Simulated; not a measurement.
**HfN: a failed or faulty run and its cure**

System: HfN (2 atoms in the cell).
Method of run 1: DFT, PBEsol, plane waves, PAW.

The structure derives from an entry of the Crystallography Open Database. Text and figures count atoms from 1; the logs count them from 0 in places.

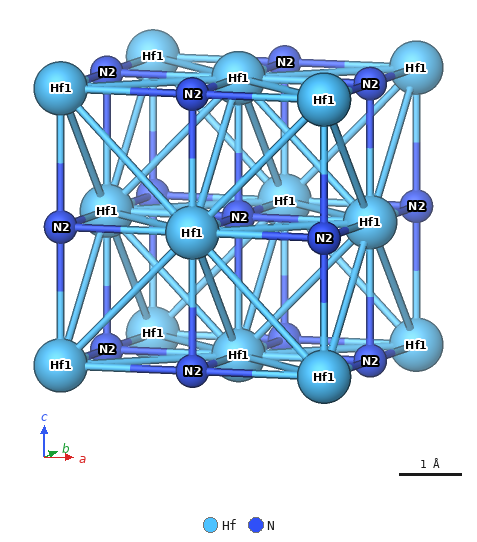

Fig. 1: The input geometry (ball-and-stick view of the cell 4 times as large as that of the calculation, set on its symmetry axes, seen slightly off an axis; atoms are numbered from 1 in the order of the input).

## Input file, run 1
```yaml
crystal:
  lattice:
    - [0.0, 2.2511619669, 2.2511619669]
    - [2.2511619669, 0.0, 2.2511619669]
    - [2.2511619669, 2.2511619669, 0.0]
  atoms:
    - { symbol: Hf, position: [0.0, 0.0, 0.0] }
    - { symbol: "N", position: [0.5, 0.5, 0.5] }
basis:
  ecutwfc: 420
kpoints:
  mp_grids: { grid: [16, 16, 16] }
hamiltonian:
  xc: pbesol
scf:
  occupations: { method: fermi_dirac, width: 0.15 }
  max_iter: 50
output:
  forces: true
  eigenvalues: true
  stress: true
relax:
  adjacent_minimum: "off"
  f_tol: 0.001
  max_steps: 60
  cell: { stress_tol: 0.02, p_target: 7.0 }
```

Launched with:
```bash
dft run input.yaml --threads 1 --pin off --max-ram 3072MiB --backend cpu --events-out ev --progress --plain --runs-dir out
```

Hardware: 1 thread of AMD EPYC (Zen 5), 64 GiB of memory available, shared host.

## Output (run 1)
```
Error: YAML parse error: error: line 12 column 3: unknown field `mp_grids`, expected one of mp_grid, list, band_path, initial_grid, further_shifts
  --> <input>:12:3
   |
10 |   ecutwfc: 420
11 | kpoints:
12 |   mp_grids: { grid: [16, 16, 16] }
   |   ^ unknown field `mp_grids`, expected one of mp_grid, list, band_path, initial_grid, further_shifts
13 | hamiltonian:
14 |   xc: pbesol
   |
```

> Diagnose this run and give a change of the input that cures it.

This input holds a deliberate fault: a misspelt key (`kpoints.mp_grid`). The program refused the input: “YAML parse error: error: line 12 column 3: unknown field `mp_grids`, expected one of mp_grid, list, band_path, initial_grid, further_shifts --> <input>:12:3 | 10 | ecutwfc: 420 11 | kpoints: 12 | mp_grids: { grid: [16, 16, 16] } | ^ unknown field `mp_grids`, expected one of mp_grid, list, band_path, initial_grid, …” Results are sensitive to the k-point mesh.

A run of the same system that converges differs from this input as follows (lines with − go, lines with + come):
```diff
-  mp_grids: { grid: [16, 16, 16] }
+  mp_grid: { grid: [16, 16, 16] }
-  max_iter: 50
```

## Output, shortened to warnings, some set-up lines, iterations and results (run 2)
```
Basis set: ecut = 420 eV, 459 PW (Γ), exchange–correlation on 48×48×48 points (8 copies of the dense FFT grid, shifted against one another)
Symmetry: 48 space group operations
k-points: 145 of 4096
Initial density: superposition of atomic densities (neutral atoms: chi_scale 0, normalization atom), corrected by the library's trained network
[...]
SCF iter   1: F=—  HF=-15980.275318 eV  |F-HF|=—  |Δ(HF+E_count)|=         —  Δρ=8.61e-3  dr2=1.49e-2  ethr=1.77e-3  ⟨swp⟩=4.8  Hψ=11806  notcnv=0
SCF iter   2: F=—  HF=-15980.271300 eV  |F-HF|=—  |Δ(HF+E_count)|=   4.02e-3  Δρ=2.39e-3  dr2=9.61e-4  ethr=4.82e-5  ⟨swp⟩=1.7  Hψ=4280  notcnv=0
SCF iter   3: F=—  HF=-15980.271091 eV  |F-HF|=—  |Δ(HF+E_count)|=   2.09e-4  Δρ=8.71e-4  dr2=1.10e-4  ethr=3.10e-6  ⟨swp⟩=2.0  Hψ=3393  notcnv=0
SCF iter   4: F=—  HF=-15980.271078 eV  |F-HF|=—  |Δ(HF+E_count)|=   1.27e-5  Δρ=3.00e-4  dr2=1.38e-5  ethr=3.54e-7  ⟨swp⟩=2.0  Hψ=5166  notcnv=0
SCF iter   5: F=—  HF=-15980.271055 eV  |F-HF|=—  |Δ(HF+E_count)|=   2.29e-5  Δρ=8.80e-5  dr2=1.24e-6  ethr=4.44e-8  ⟨swp⟩=2.2  Hψ=5201  notcnv=0
[... 42 lines ...]
SCF iter   5: F=—  HF=-15980.259745 eV  |F-HF|=—  |Δ(HF+E_count)|=  1.73e-10  Δρ=3.25e-7  dr2=2.46e-11  ethr=1.00e-12  ⟨swp⟩=2.0  Hψ=4438  notcnv=0
SCF iter   6: F=—  HF=-15980.259745 eV  |F-HF|=—  |Δ(HF+E_count)|=  4.00e-11  Δρ=1.46e-7  dr2=4.48e-12  ethr=1.00e-12  ⟨swp⟩=2.0  Hψ=3045  notcnv=0
SCF iter   7: F=-15980.259745 eV  HF=-15980.259745 eV  |F-HF|=0.00e0  |Δ(HF+E_count)|=  3.64e-12  Δρ=2.87e-8  dr2=1.14e-13  ethr=1.00e-12  ⟨swp⟩=5.4  Hψ=12884  notcnv=0
SCF 7 converged in 7 iterations: F = -15980.259745 eV  dr2 = 1.14e-13
relax step   7: F+E_penalty+E_count = -15980.25974470 eV  Δ(F+E_penalty+E_count) = +2.723e-5 eV  max|allowed force component| = 5.358e-30 eV/Å  Δτ_max = 0.0000 Å  P = +6.999 …
basis re-selected at this cell: Δ(F+E_penalty+E_count) = +2.723e-5 eV, ΔP = -0.000 GPa vs the last step (what re-selecting the basis moved, of the pressure what is left beyond the Pulay correction that the steps carried, after the strain that the cell walked since its last selection, with what the …
SCF converged after 7 iterations
Free energy (F): -15980.259745 eV
Harris-Foulkes:  -15980.259745 eV  (|F-HF|=0.00e0)
Internal energy: -15980.217932 eV  (E = F + TS)
E sigma→0 (E₀):  -15980.238838 eV
Entropy (-TS):   -0.041813 eV (-20.907 meV/atom)
Fermi energy:    24.542701 eV
--- Per-component energies (eV) ---
  E_band       = 205.574757
  E_kinetic    = 559.361368
  E_local      = -4628.115200  (includes V_loc(G=0)·N_el)
  E_nonlocal   = -1192.282028
  E_hartree    = 2206.057526
  E_xc         = -359.675279
  E_vxc        = -345.392049  (∫ρ·V_xc dr)
  E_paw        = -6930.190557  (= ΣΔE_a)
  E_vpaw       = 1399.887528  (= ΣTr[D̂ρ^β])
  E_aug_tail   = 0.000094  (compensation charges beyond the density's cutoff)
  E_ewald      = -5636.653046
  E_core_change = 1.279190  (= ΣΔE_core)
  E_smearing   = -0.041813  (= −TS)
  E_closure    = -0.000000  (closes the sum)
  Σ components = -15980.259745   (vs F -15980.259745, Δ=0.00e0)
--- Forces (eV/Å), atoms counted from 1 ---
  atom   1  Hf    -0.00000000     0.00000000    -0.00000000
  atom   2  N      0.00000000    -0.00000000    -0.00000000
  max |Σ_I F_I| component: 8.55e-30 eV/Å
--- Stress (GPa, compression-positive) ---
        6.999305      -0.000000      -0.000000
       -0.000000       6.999305      -0.000000
       -0.000000      -0.000000       6.999305
  P = ⅓ Tr σ = 6.9993 GPa (69.993 kbar)
--- Relaxed structure (5 steps of the walk, 5 accepted, 2 SCFs on fresh bases) ---
  F+E_penalty+E_count = -15980.25974470 eV   max|allowed force component| = 5.358e-30 eV/Å   (the final SCF, on the basis selected at the relaxed cell)
  cell:  # Å, volume = 22.2868 Å³
    - [2.3940287035807877e-33, 2.2336017206549545, 2.2336017206549545]
    - [2.2336017206549545, -6.1741578304852e-34, 2.2336017206549545]
    - [2.2336017206549545, 2.2336017206549545, -1.178702858547175e-33]
  atoms:
    - { symbol: Hf, position: [7.797772541652305e-36, -1.1808055563068113e-35, -9.134533548792189e-36] }
    - { symbol: N, position: [0.5, 0.5, 0.5] }
```

## The two runs side by side

```csv
quantity,run 1,run 2
outcome,refused,converged
free energy per atom (eV),–,−7990.1299
gap on the mesh (eV),–,0.00
pressure (GPa),–,7.00
volume per atom (Å³),–,11.14
largest force (eV/Å),–,0.000
SCF iterations,–,38
irreducible k-points,–,145
```

Notes on run 2: Results are sensitive to the k-point mesh. Spin–orbit coupling is left out, which matters for Hf. The cell holds an odd number of electrons but the run has no spin polarisation. The cell was relaxed to the target pressure of the input; what is minimised is then the enthalpy E + pV.
